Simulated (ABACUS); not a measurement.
# Na: 7 runs along one coordinate

System: Na (P6₃/mmc, 2 atoms in the cell).
Method: Kohn-Sham DFT of a periodic cell, PBE, PseudoDojo NC SR 0.4.1 PBE standard, no spin polarisation (ABACUS 3.10.1).

The 7 runs differ only in the geometry, by an even scaling of the cell at fixed fractional positions. The structure derives from an entry of the Crystallography Open Database.

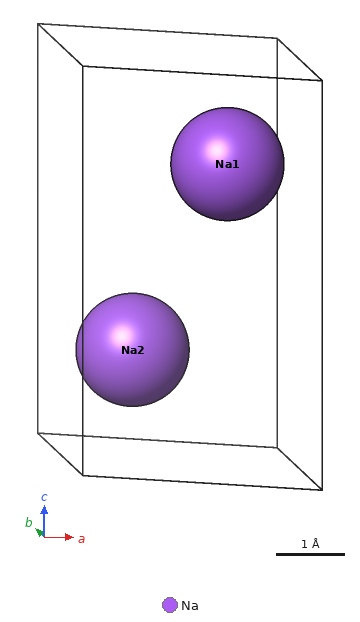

Figure 1. The structure of run 4 (spheres-only view of the cell of the calculation, seen slightly off an axis; atoms are numbered from 1 in the order of the input).

**Input of run 4**
```
INPUT_PARAMETERS
suffix              Na
calculation         scf
basis_type          pw
pseudo_dir          ./
symmetry            1
dft_functional      pbe
ecutwfc             89
pseudo_rcut         10
nspin               1
nbands              13
ks_solver           dav
smearing_method     fd
smearing_sigma      0.00367493
scf_thr             1e-08
scf_nmax            100
mixing_type         broyden
mixing_beta         0.7
cal_force           1
cal_stress          1
kpar                4
```

**File STRU of run 4**
```
ATOMIC_SPECIES
Na 22.9898 Na.upf

LATTICE_CONSTANT
1.8897261246

LATTICE_VECTORS
3.7670000000 0.0000000000 0.0000000000
-1.8835000000 3.2623176961 0.0000000000
0.0000000000 0.0000000000 6.1540000000

ATOMIC_POSITIONS
Direct

Na
0.0
2
0.6666666667 0.3333333333 0.7500000000 1 1 1
0.3333333333 0.6666666667 0.2500000000 1 1 1
```

**File KPT of run 4**
```
K_POINTS
0
Gamma
8 8 5 0 0 0
```

Command:
```bash
OMP_NUM_THREADS=1 mpirun -np 4 abacus > log
```

Run 5 differs from it as follows:
```diff
-3.7670000000 0.0000000000 0.0000000000
--1.8835000000 3.2623176961 0.0000000000
-0.0000000000 0.0000000000 6.1540000000
+3.7919477469 0.0000000000 0.0000000000
+-1.8959738735 3.2839230787 0.0000000000
+0.0000000000 0.0000000000 6.1947561546
```

**Results, with one run withheld**

| run | volume per atom (Å³) | free energy per atom, from the lowest run given (meV) | pressure (GPa) |
| --- | --- | --- | --- |
| 1 | 35.545 | 1.85 | 0.38 |
| 2 | 36.301 | 0.51 | 0.20 |
| 3 | 37.057 | 0.00 | 0.03 |
| 4 | 37.814 | 0.24 | −0.14 |
| 5 | 38.570 | ? | ? |
| 6 | 39.326 | 2.69 | −0.40 |
| 7 | 40.083 | 4.80 | −0.51 |

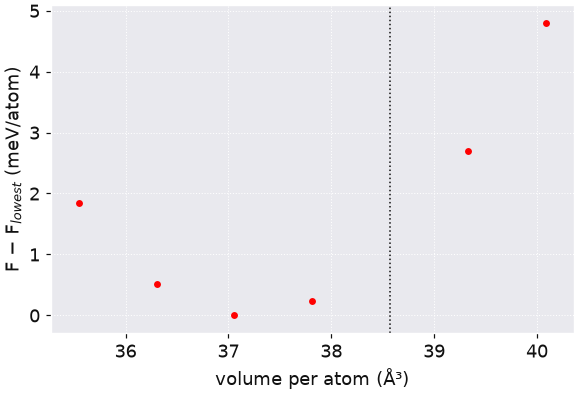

Figure 2. Free energy per atom of the runs given; the dotted line marks run 5.

What should run 5 give?

A cubic polynomial in V^(−2/3) (the Birch–Murnaghan form), fitted to the 6 runs given, misses them by under 0.01 meV per atom. With x = V^(−2/3) − 0.08905 Å⁻², it reads F = 0.11468 − 353.83 x + 2.4974e+05 x² − 4.6931e+05 x³ (meV per atom). At run 5 it gives 1.16 meV per atom, and the run itself gives 1.15. The slope of the fit gives a pressure −dF/dV of −0.26 GPa there, and the run prints −0.27 GPa. The fit has its minimum at 37.186 Å³ per atom, where V d²F/dV² gives 7.68 GPa. Cell shape and fractional positions are held, so this is the stiffness under even scaling; the relaxed bulk modulus wasn't computed.

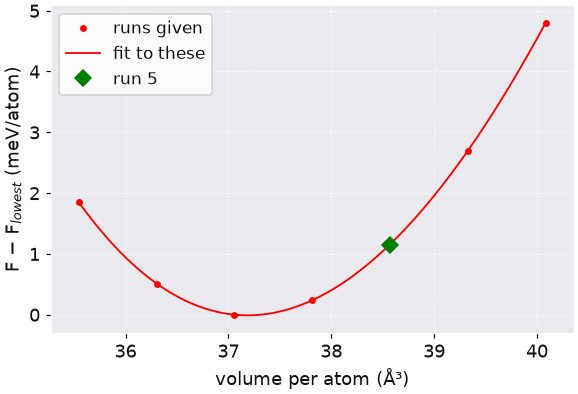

Figure 3. The fit and the withheld run.

**Some lines of the output (run 5)**
```
[...]
                          Volume (Bohr^3) = 520.566
                             Volume (A^3) = 77.1399
 E_Fermi        0.1124527865         1.5299986524
 E_Fermi        0.1098097819         1.4940387300
 E_Fermi        0.1086019160         1.4776048711
 E_Fermi        0.1081901264         1.4720021861
 E_KS(sigma->0) -182.8558898807      -2487.8820152375
 E_Fermi        0.1081980533         1.4721100369
 final etot is -2487.8853976 eV
 EFERMI = 1.4721100369 eV
 TOTAL-PRESSURE: -2.746964 KBAR
 !FINAL_ETOT_IS -2487.8853976105556285 eV
```

Time and hardware: 7 timed runs behind this (PBE equation of state; inputs of 2 atoms) took 6.5 to 8.2 s of wall time each (median 7 s), on 4 MPI ranks of AMD EPYC 7R13 (Zen 3). The hosts were shared, so the times are rough.
